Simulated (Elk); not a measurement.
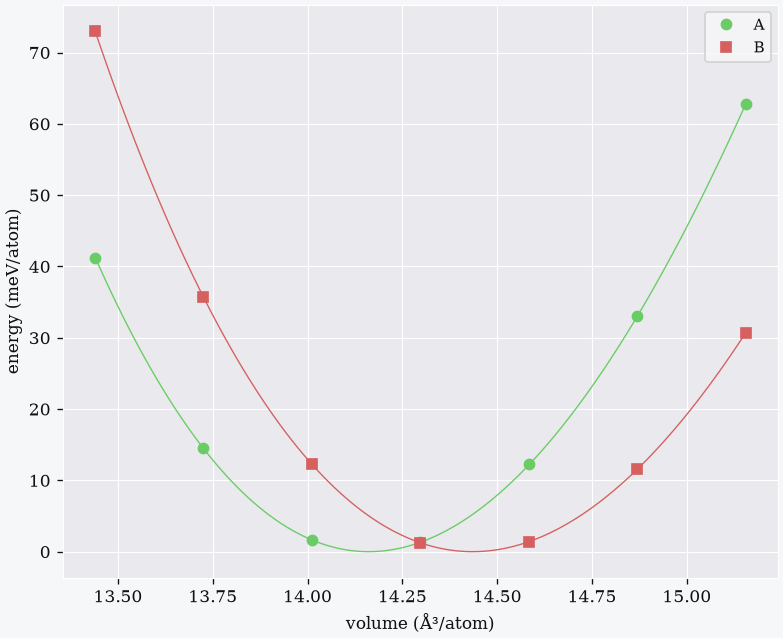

The figure compares two calculations of the energy against volume, each curve from its own zero. The first is for Tc, space group P6_3/mmc (No. 194).

The cell holds 2 atoms.

How it was computed, with Elk 11.2.3 (patched build): all-electron LAPW DFT, no spin polarisation; energies at scaled volumes of the given cell, shape and fractions fixed, counted from the fit's minimum, third-order Birch-Murnaghan fit. Level: r2SCAN.

- k mesh: 11×11×6
- occupations: Fermi–Dirac
- smearing width: 0.05 eV
- potentials: APW+lo converged
- program settings: rgkmax 10

In the second, the level changes from r2SCAN to PBE. The second calculation uses k mesh 11×11×6.

Question: Which of A and B is the second calculation, and what did the change do?

Answer: B. The equilibrium volume rises from 14.16 to 14.44 Å³/atom (+2.0 %) and the bulk modulus falls from 327 to 299 GPa (−8.6 %).

For r2SCAN, limits of the calculation: meta-GGA through an approximate local potential; the atomic fractions, and in a volume scan the shape, are frozen while scaling, which makes layered, chain and framework solids too stiff.

For PBE, limits of the calculation: the atomic fractions, and in a volume scan the shape, are frozen while scaling, which makes layered, chain and framework solids too stiff.

V0 and the bulk modulus come from third-order Birch–Murnaghan fits.

Wall-clock times with 2 atoms in the input: PBE single point, 4.2 min on 4 threads of Arm Neoverse V1; r2SCAN equation of state, 21 min on 4 threads of AMD EPYC 9R14 (Zen 4). Launch command: `OMP_NUM_THREADS=4 elk`. Each time covers all that its run computed. The hosts were shared, so the times are rough.
